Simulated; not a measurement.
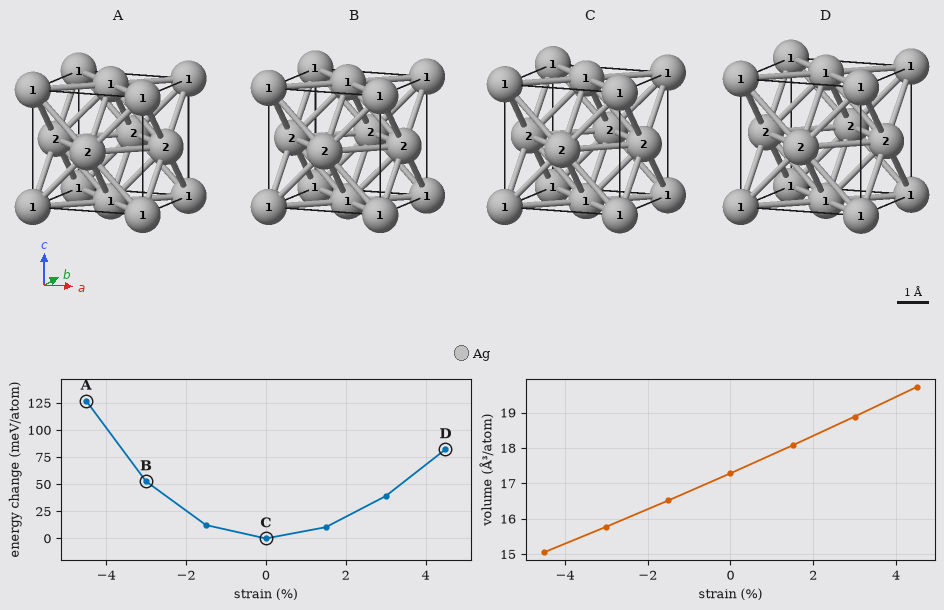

Members of a series of calculations on a crystal of Ag (set up in Fm-3m), marked on the first curve. Style: ball-and-stick. Shown: the conventional cell (2 times the calculation's cell), slightly off an axis. Lengths and directions refer to the drawn axes.

Method: DFT r2SCAN, scalar-relativistic, plane waves, PAW. Set-up: plane-wave cutoff 500 eV; k-point mesh 18 × 18 × 12; occupations gaussian; smearing width 0.1 eV; no spin polarisation.

Describe the series.

Answer. Equal strain along all axes, cell held, atoms relaxed. A (strain −4.5 %): energy change 127 meV/atom, volume 15.06 Å³ per atom. B (strain −3.0 %): energy change 52.6 meV/atom, volume 15.78 Å³ per atom. C (strain 0.0 %): energy change 0.0 meV/atom, volume 17.29 Å³ per atom. D (strain 4.5 %): energy change 82.2 meV/atom, volume 19.73 Å³ per atom. The rest compares A with D. The drawn cell changes as follows: a = b = c 3.920 → 4.289 Å (+9.4 %); the volume changes by +31.0 %. Near-neighbour distances before and after: Ag–Ag 2.772 → 3.033 Å.

Timing: 7 of the runs behind this (r2SCAN single point; inputs of 2 atoms) took 50 to 71 s of wall time each (median 54 s), on one thread of Intel Xeon at 2.5 GHz (Skylake/Cascade Lake). The hosts were shared with other jobs. The program was a development build.
